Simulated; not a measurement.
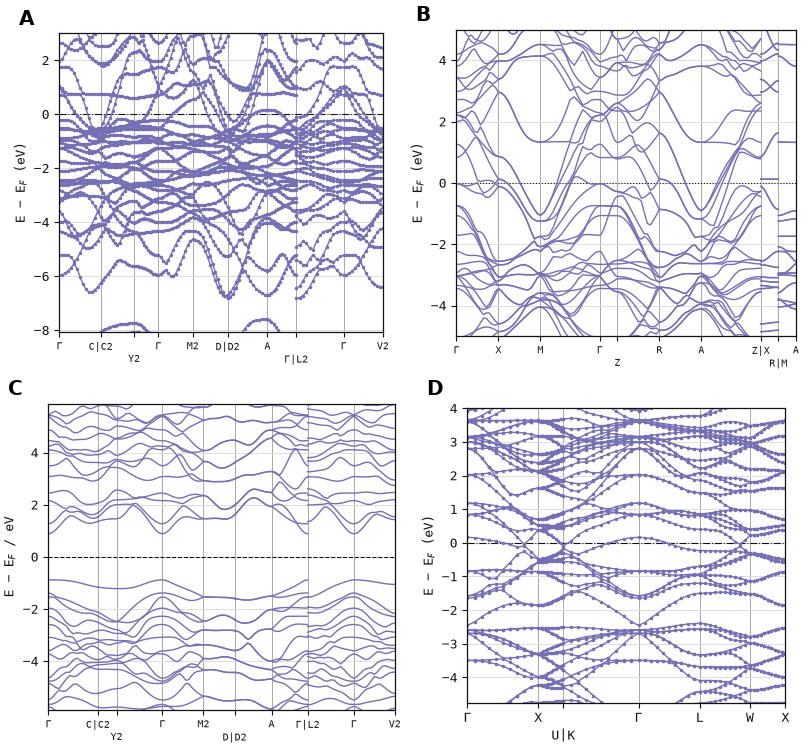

Four computed band structures (energies from the Fermi level, put mid-gap where there is a gap).

**Match each plot to its system.**
1. YSi₂Ir₂, space group P4/nmm (No. 129), 10 atoms in the cell; r2SCAN, the program
2. Ga₂S₃, space group Cc, 10 atoms in the cell; LDA, the program
3. Ti₂C, space group Fd-3m, 12 atoms in the cell; r2SCAN, the program
4. CoGe, space group C2/m (No. 12), 8 atoms in the cell; r2SCAN, no spin polarisation, the program

A is 4 (CoGe: metal, path Γ–C|C2–Y2–Γ–M2–D|D2–A–Γ|L2–Γ–V2); B is 1 (YSi₂Ir₂: metal, path Γ–X–M–Γ–Z–R–A–Z|X–R|M–A); C is 2 (Ga₂S₃: gap 1.8 eV, path Γ–C|C2–Y2–Γ–M2–D|D2–A–Γ|L2–Γ–V2); D is 3 (Ti₂C: metal, path Γ–X–U|K–Γ–L–W–X).

Time and hardware: 4 timed runs behind this (inputs of 8 to 12 atoms) took 49 s to 7.9 min of wall time each, on 2 threads of various AMD EPYC and Arm Neoverse processors. The hosts were shared with other jobs. The program was a development build.
